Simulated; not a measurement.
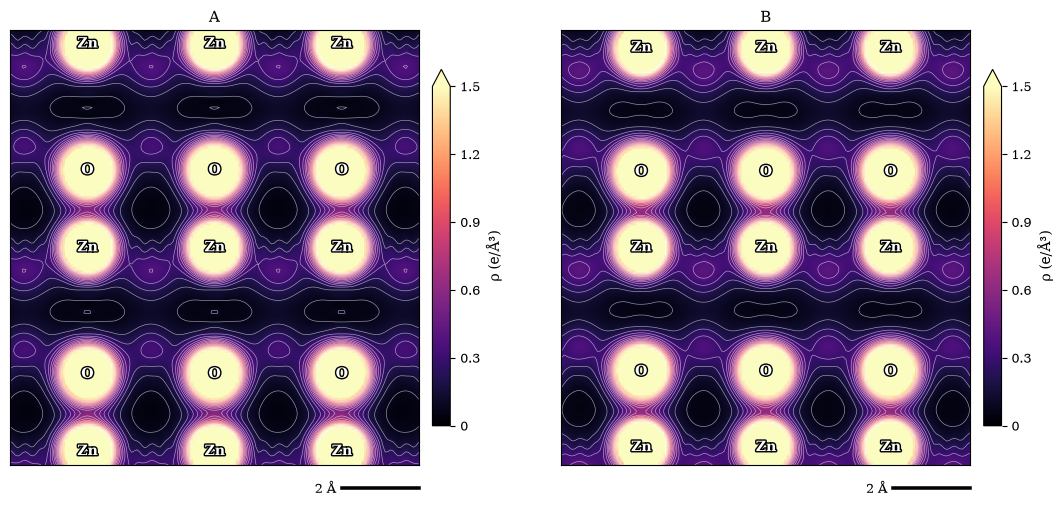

ZnO. The valence electron density of two cells that differ in size, on the (100) plane of each (indices in the axes of the calculation cell), at one length scale and on one colour scale: A has 12.4 Å³ an atom and B 11.7.

These are results of an electronic-structure code, Kohn-Sham DFT of a periodic cell, PBE, built-in PAW, not measurements.

The larger cell:

```
CELL_PARAMETERS angstrom
3.29207 0.00000 0.00000
-1.64603 2.85101 0.00000
0.00000 0.00000 5.27421
ATOMIC_POSITIONS crystal
Zn 0.66667 0.33333 0.00000
Zn 0.33333 0.66667 0.50000
O 0.33333 0.66667 0.87901
O 0.66667 0.33333 0.37901
```

The smaller cell: a = 3.227 Å, b = 3.227 Å, c = 5.171 Å, α = 90.00°, β = 90.00°, γ = 120.00°.

### What does the compression do to the bonding and the properties?

From the larger cell to the smaller, the shortest Zn–O contact goes from 2.00 to 1.96 Å, and the density at its midpoint from 0.56 to 0.64 e/Å³; the pressure goes from −0.5 to 8 GPa; the Kohn–Sham gap goes from 0.75 eV to 0.83 eV.

Of two timed runs behind this (PBE single point; inputs of 4 atoms), the shorter took 3.1 s of wall time and the longer 8.3 s, on one thread of Intel Xeon at 2.3 GHz. The hosts were shared, and the program was a development build.
